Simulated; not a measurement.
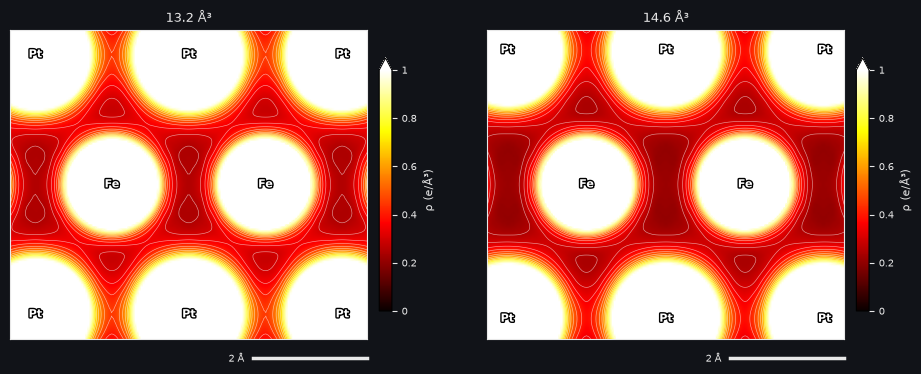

FePt. The valence charge density (pseudo) of cells scaled evenly to different volumes (given per atom above each panel), on the (101̄) plane of each (indices in the axes of the cell below), at one length scale and on one colour scale.

Spin-polarised.

Method: Kohn-Sham DFT of a periodic cell, LDA, built-in PAW.

In a PAW calculation such maps are meaningful between the atoms, not at the nuclei.

The largest cell:

```yaml
crystal:
  lattice:
    - [2.77692, 0.00000, 0.00000]
    - [0.00000, 2.77692, 0.00000]
    - [0.00000, 0.00000, 3.79296]
  atoms:
    - { symbol: Pt, position: [0.50000, 0.50000, 0.50000] }
    - { symbol: Fe, position: [0.00000, 0.00000, 0.00000] }
```

| volume (Å³/atom) | Fe–Pt contact in the plane (Å) | ρ at its midpoint (e/Å³) | pressure (GPa) | largest moment (μB) | 
| --- | --- | --- | --- | --- |
| 13.24 | 2.641 | 0.378 | −3.8 | 2.80 | 
| 14.35 | 2.713 | ? | ? | ? | 
| 14.62 | 2.730 | 0.322 | −22.1 | 2.97 | 

### Estimate the missing row, and compare with the calculation.

Over the known rows ln ρ falls by 1.80 per Å of Fe–Pt distance (the line through the two), which gives 0.332 e/Å³ at 2.713 Å; the calculation gives 0.332 e/Å³. For the pressure, a straight line in volume between the neighbouring rows gives −18.5 GPa; the calculation gives −19.4, lower because pressure rises ever faster on compression. For the largest moment, a straight line in volume between the neighbouring rows gives 2.94 μB; the calculation gives 2.93.

Cost: 3 timed runs behind this (LDA single point; inputs of 2 atoms) took 4.6 to 4.7 s of wall time each, on 2 threads of Arm Neoverse V2. Launch command: `dft run input.yaml --threads 2 --pin off --max-ram 5632MiB --backend cpu --events-out ev --progress --plain --runs-dir out`. The hosts were shared, so the times are rough. The program was a development build.
